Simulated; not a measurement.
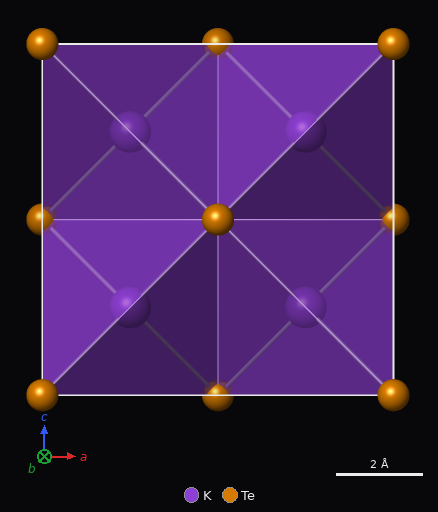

Solid K2Te (built on the database_225 type), before the relaxation. Style: polyhedral. Shown: the conventional cell (4 times the calculation's cell), along the b axis. Lengths and directions refer to the drawn axes.

Case: structure listed in a database for this formula (Fm-3m, No. 225).

The calculation used an electronic-structure code, DFT PBE, scalar-relativistic, plane waves, PAW.

The input:
```yaml
crystal:
  lattice:
    - [0.0, 4.0911879659, 4.0911879659]
    - [4.0911879659, 0.0, 4.0911879659]
    - [4.0911879659, 4.0911879659, 0.0]
  atoms:
    - { symbol: K, position: [0.75, 0.75, 0.75] }
    - { symbol: K, position: [0.25, 0.25, 0.25] }
    - { symbol: Te, position: [0.0, 0.0, 0.0] }
basis:
  ecutwfc: 420
kpoints:
  mp_grid: { grid: [6, 6, 6] }
hamiltonian:
  xc: pbe
scf:
  occupations: { method: gaussian, width: 0.02 }
output:
  forces: true
  stress: true
  eigenvalues: true
relax:
  adjacent_minimum: "off"
  f_tol: 0.01
  max_steps: 80
  cell: { stress_tol: 0.05 }
```

Run as
```bash
dft run input.yaml --threads 1 --pin off --max-ram 2560MiB --backend cpu --events-out ev --progress --plain --runs-dir out
```

Q: What does the optimiser find from here?

A: After 2 accepted moves (3 points after the start) the energy has fallen by 0.6 meV per atom. All forces vanish by symmetry, so only the cell relaxes. The pressure goes from 0.25 to 0.00 GPa. The SCF was repeated once at an unchanged geometry on a basis and grid sized afresh for the cell, which shifted the energy by less than 0.05 meV per atom at most. The atoms keep their places relative to the cell (all moves are under 0.005 Å). The volume changes by +1.8 %, with a = b = c 8.182 → 8.231 Å (+0.6 %). Some distances before and after: K1–Te3 3.543 → 3.564 Å. The space group stays Fm-3m (No. 225).

Step by step:

| step | E − E(0), meV/atom | pressure, GPa | volume, Å³/atom | note |
| --- | --- | --- | --- | --- |
| 0 | 0.00 | 0.25 | 45.652 |  |
| 1 | -0.42 | 0.14 | 46.014 |  |
| 2 | -0.60 | 0.00 | 46.472 |  |
| 3 | -0.63 | 0.00 | 46.472 | same geometry, new basis |

Time and hardware: the PBE cell relaxation behind this (3 atoms in its input) needed 9.7 s of wall time on one thread of Intel Xeon Platinum 8488C (Sapphire Rapids), with a peak memory of 0.44 GiB. The host was shared, and the program was a development build.
